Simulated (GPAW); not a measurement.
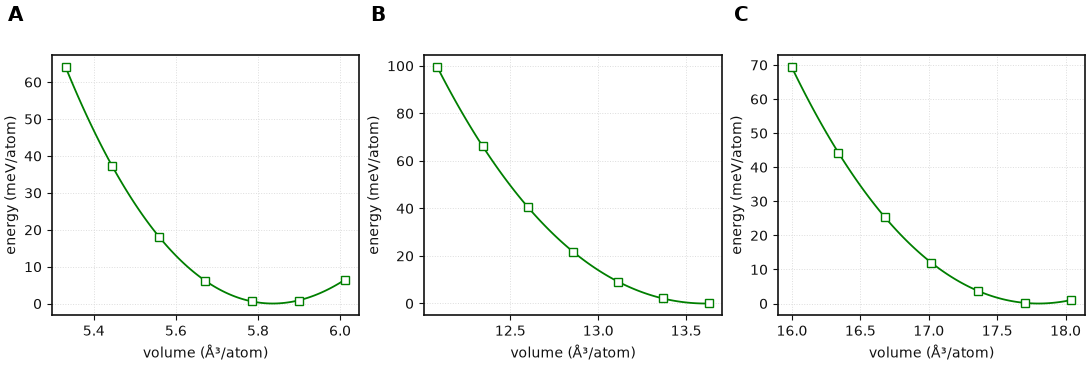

Each panel shows the energy against volume for one of these solids: BaTiO₃, P4mm (No. 99); C, P6_3/mmc (No. 194); Ti, P6/mmm (No. 191).

How it was computed, with GPAW 26.7.0: PAW DFT in plane waves, on a grid or in atomic orbitals, no spin polarisation; energies at scaled volumes of the given cell, shape and fractions fixed, counted from the fit's minimum, third-order Birch-Murnaghan fit. Level: vdW-DF.

> Which panel belongs to which solid?

A is C (energy from 0.59 meV/atom to 64.05 meV/atom, V0 5.836 Å³/atom, B0 408 GPa); B is BaTiO₃ (energy from 0.00 meV/atom to 99.40 meV/atom, V0 13.61 Å³/atom, B0 150 GPa); C is Ti (energy from 0.16 meV/atom to 69.37 meV/atom, V0 17.8 Å³/atom, B0 104 GPa).

For BaTiO₃, limits of the calculation: coarse k mesh; the fit and the printed pressures may not fully agree, or the minimum may lie near the end of the range; the atomic fractions, and in a volume scan the shape, are frozen while scaling, which makes layered, chain and framework solids too stiff.

For C, limits of the calculation: coarse k mesh; the atomic fractions, and in a volume scan the shape, are frozen while scaling, which makes layered, chain and framework solids too stiff.

For Ti, limits of the calculation: the atomic fractions, and in a volume scan the shape, are frozen while scaling, which makes layered, chain and framework solids too stiff.

Time and hardware: 3 timed runs behind this (vdW-DF equation of state; inputs of 3 to 8 atoms) needed 2.7 to 4.9 min of wall time each, on one thread of Arm Neoverse V1 or Arm Neoverse V2. The hosts were shared, so the times are rough.
